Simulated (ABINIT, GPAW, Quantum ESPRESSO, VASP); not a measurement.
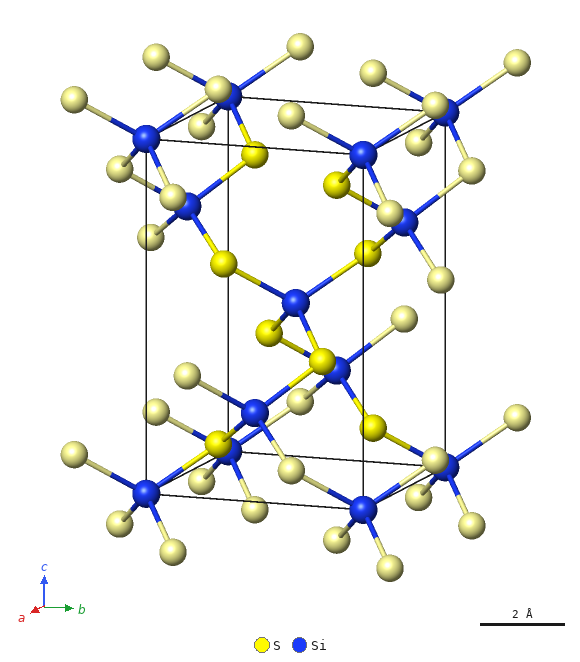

SiS2, space group I-42d (No. 122), a = 5.559 Å, b = 5.559 Å, c = 8.674 Å, α = 90.00°, β = 90.00°, γ = 90.00°. Crystal structure, ball-and-stick style, seen slightly off an axis. Thin lines show the conventional unit cell, with boundary atoms drawn in all their periodic places. Neighbours across the faces are drawn wherever a bond reaches them, in fainter colours. The cell is a structure listed in the Materials Project. It needn't be the stable form of this composition.

One fixed geometry in four programs or potential sets. Alike in all runs: functional PBE; k mesh 7 × 7 × 7 on the run's cell of 6 atoms; occupations fermi-dirac, width 0.05 eV; no spin polarisation; no spin-orbit coupling.

| program | gap (eV) | pressure (GPa) |
| --- | --- | --- |
| GPAW (PAW data 1.2.1) | 3.23 | 2.5 |
| ABINIT (JTH PAW PBE v2.0) | 3.24 | 1.9 |
| VASP (PBE potentials, release 64 S, Si) | ? | ? |
| Quantum ESPRESSO (SSSP 1.3 efficiency) | 3.24 | 2.2 |

Estimate the row of VASP (PBE potentials, release 64 S, Si).

A gap of 3.26 eV and a pressure of 1.9 GPa. The other rows span 3.23 to 3.24 eV and 1.9 to 2.5 GPa.

Gaps are the least found on the k-mesh; a mesh with odd divisions misses some points on the zone boundary, so where the band edges lie there the true gap is smaller. Plane-wave pressures hold the error of each finite cutoff.

Wall time with 6 atoms in the input: PBE single point in Quantum ESPRESSO, 45 s on 2 MPI ranks. Time covers all that its run computed. The hosts were shared, so times are rough. The version of Quantum ESPRESSO was 7.5.
